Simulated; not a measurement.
System: PtTe, space group R-3m, 4 atoms in the primitive cell. The cell is scaled at fixed shape and fractional positions; at the middle volume, a = 3.963 Å, c = 19.983 Å (hexagonal axes). Level of theory: LDA, built-in PAW, no spin polarisation, no spin-orbit coupling, 8×8×8 k mesh, 420 eV cutoff, Fermi-Dirac smearing of 0.05 eV.

It is a metal. At 22.65 Å³/atom some levels near the Fermi level are Z double above at +1.23 eV, L single above at +0.32 eV and L single below at −1.05 eV (named by k point, degeneracy and side).

**How does each level move against the Fermi level from 21.29 Å³/atom to 24.01 Å³/atom?**

Z double above goes from +1.36 to +1.12 eV, L single above stays near +0.31 eV and L single below goes from −1.15 to −0.95 eV.

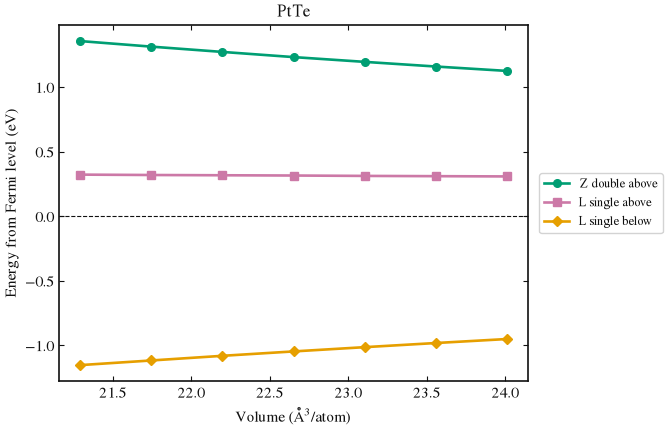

Levels at named k points against volume, from the Fermi level of each run. Each is named by its point, its degeneracy (spin aside) and its side of the Fermi level at the middle volume, where it is the nearest level on that side.

| volume | Z double above (eV) | L single above (eV) | L single below (eV) |
| --- | --- | --- | --- |
| 21.29 Å³/atom | 1.36 | 0.32 | −1.15 |
| 21.75 Å³/atom | 1.31 | 0.32 | −1.12 |
| 22.20 Å³/atom | 1.27 | 0.32 | −1.08 |
| 22.65 Å³/atom | 1.23 | 0.32 | −1.05 |
| 23.10 Å³/atom | 1.20 | 0.31 | −1.01 |
| 23.56 Å³/atom | 1.16 | 0.31 | −0.98 |
| 24.01 Å³/atom | 1.12 | 0.31 | −0.95 |

Spin-orbit coupling is left out, which matters for Pt and Te. The PAW data sets were made with another functional. The Fermi level is that of this mesh and smearing. The pressure runs from 6 to −9 GPa along the series.

Time and hardware: 7 timed runs behind this (LDA single point; inputs of 4 atoms) took 9.1 to 13 s of wall time each (median 12 s), on one thread of Intel Xeon at 2.3 GHz. Launch command: `dft run input.yaml --threads 1 --pin off --max-ram 3584MiB --backend cpu --events-out ev --progress --plain --runs-dir out`. The hosts were shared, and the program was a development build.
